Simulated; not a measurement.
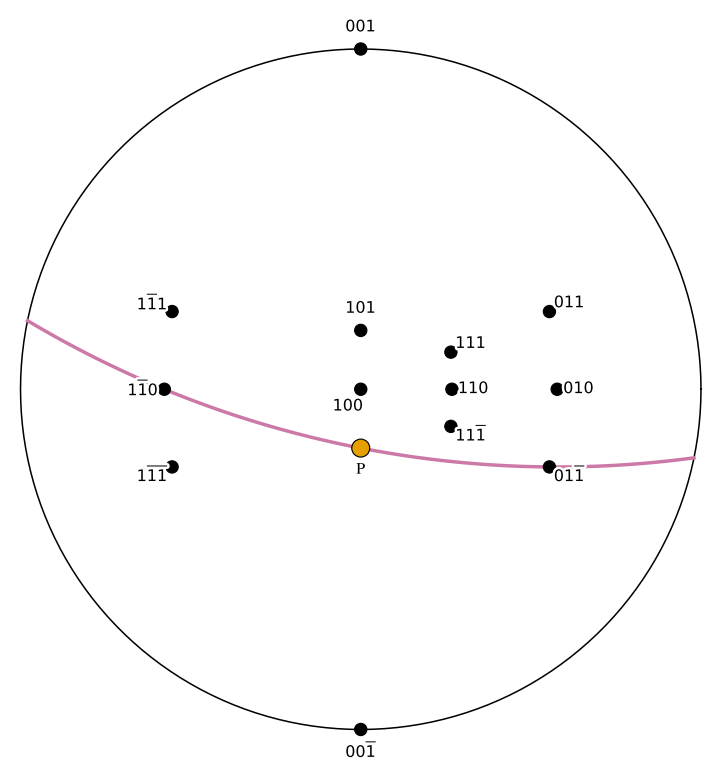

Crystal: GaP, the end point of a relaxation with the program, DFT PBEsol, scalar-relativistic, plane waves, PAW. Stereographic projection of plane normals (upper hemisphere) centred on (1 0 0). The drawing is computed from the coordinates (standard cell, symmetry found to 0.002 Å).

a = 3.868 Å, b = 3.868 Å, c = 9.395 Å, α = 90.00°, β = 90.00°, γ = 120.00°.

> Index the pole marked P.

P is (1 0 −1), in four indices (1 0 −1 −1), 19.6° from the centre.

> Which zone does the coloured great circle trace?

The zone [1 1 1]: its poles satisfy h + k + l = 0.

> What is the angle between the normals of (1 0 1) and (1 1 1), and what are their d_hkl = 1/|g|?

29.9°; d = 3.155 Å and 1.894 Å.

The PBEsol cell relaxation behind this (2 atoms in its input) needed 11 s on one thread (processor not recorded). The program was a development build.
